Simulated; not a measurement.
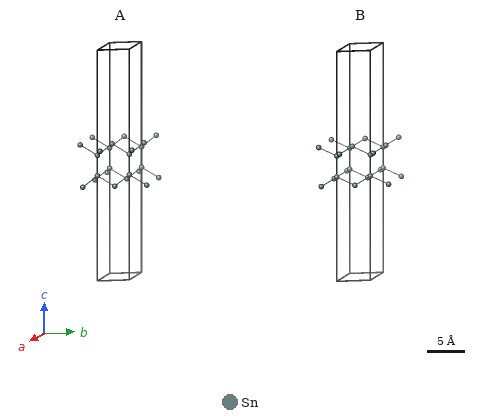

Two geometries of a crystal of Sn (a generated structure, set up in P-3m1), drawn at one scale. One is the start of a relaxation, the other its converged end. The picture is a ball-and-stick view of the cell of the calculation, seen slightly off an axis.

Theory: DFT PBE+D3(BJ), scalar-relativistic, plane waves, PAW. Settings: plane-wave cutoff 420 eV; k-point mesh 12 × 12 × 2; occupations gaussian; smearing width 0.1 eV; no spin polarisation; cell and atoms relaxed; force threshold 0.01 eV/Å; at most 60 steps.

Q: Which one is relaxed?

A: Structure B is the relaxed one. Case: C → Sn on all its sites, cell and atoms relaxed. The largest moves relative to the cell, 0.24 Å, are those of Sn atoms. Cell: a = b 4.410 → 4.642 Å (+5.3 %), c 32.588 → 32.442 Å (−0.4 %). Volume +10.3 %. Some distances before and after: Sn–Sn 2.888 → 2.971 Å, Sn–Sn 2.825 → 2.836 Å. Bond angles that change, for instance: Sn–Sn–Sn 102.6° → 109.9°, Sn–Sn–Sn 115.7° → 109.1°. The space group stays P-3m1 (No. 164). After 5 accepted moves (7 points after the start) the energy has fallen by 46.1 meV per atom. The largest force component goes from 0.16 to 0.0025 eV/Å. The pressure goes from 0.31 to 0.00 GPa. The line search rejected the trial step at point 5 of the run, counted from 0. The SCF was repeated once at an unchanged geometry on a basis and grid sized afresh for the cell, which shifted the energy by 0.5 meV per atom at most.

Cost: the PBE+D3(BJ) cell relaxation behind this (4 atoms in its input) needed 5.8 min of wall time on one thread of Arm Neoverse V2, with a peak memory of 0.98 GiB. Command: `dft run input.yaml --threads 1 --pin off --max-ram 2560MiB --backend cpu --events-out ev --progress --plain --runs-dir out`. The host was shared, and the program was a development build.
